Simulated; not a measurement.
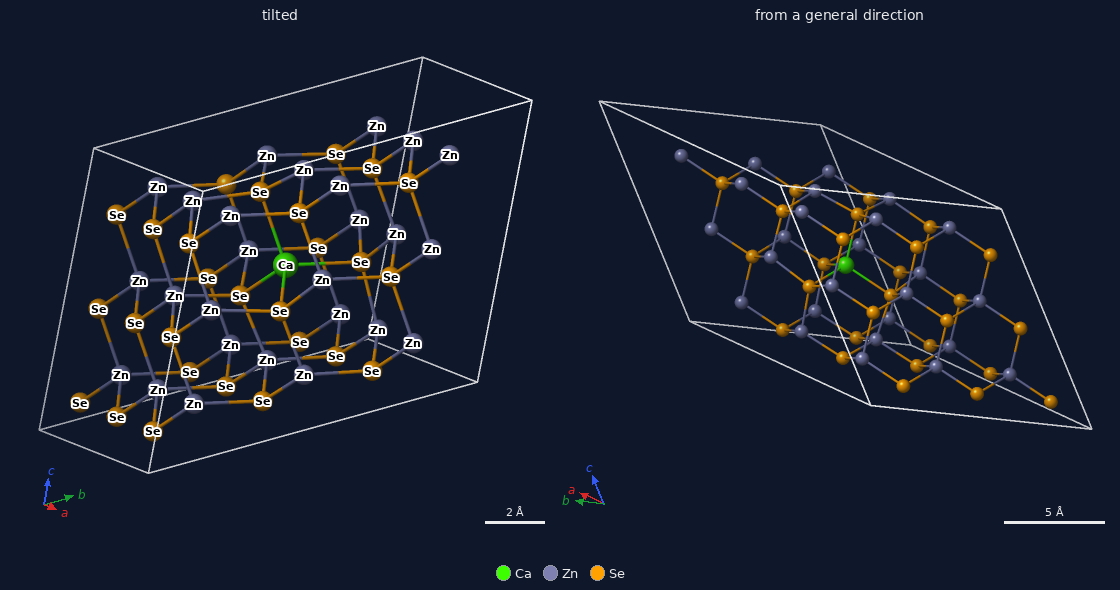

Shown here is a ball-and-stick view of the crystal, taken slightly off an axis and from a general direction. The lines enclose the supercell; boundary atoms appear with their images. The host is ZnSe, in a cell of 54 sites, and the cell is neutral.

Question: How does this supercell depart from the perfect host?

Answer: Calcium on a zinc site (a substitutional impurity). It is bonded to four Se in a tetrahedral arrangement at about 2.7 Å.

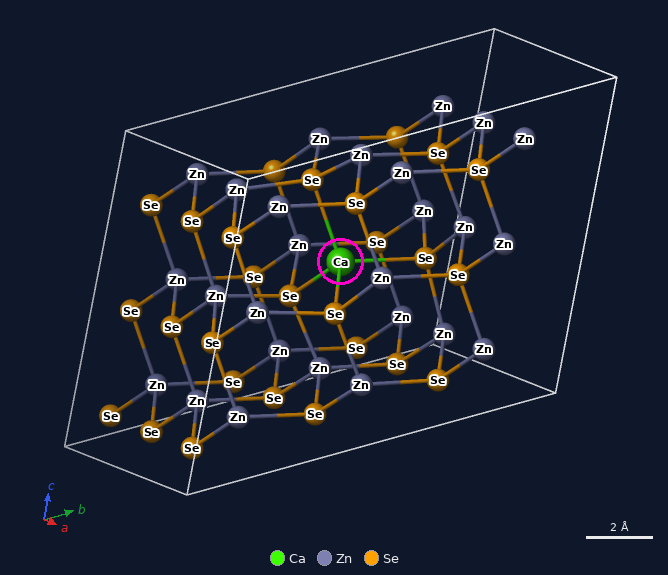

The same cell with a ring at the defect's site.

The atoms were relaxed in the host's cell with the program, DFT PBE, scalar-relativistic, plane waves, PAW.

The PBE relaxation behind this (54 atoms in its input) needed 2.8 min on 8 threads of Arm Neoverse V1, with a peak memory of 7.5 GiB. The machine was shared with other jobs. The program was a development build.
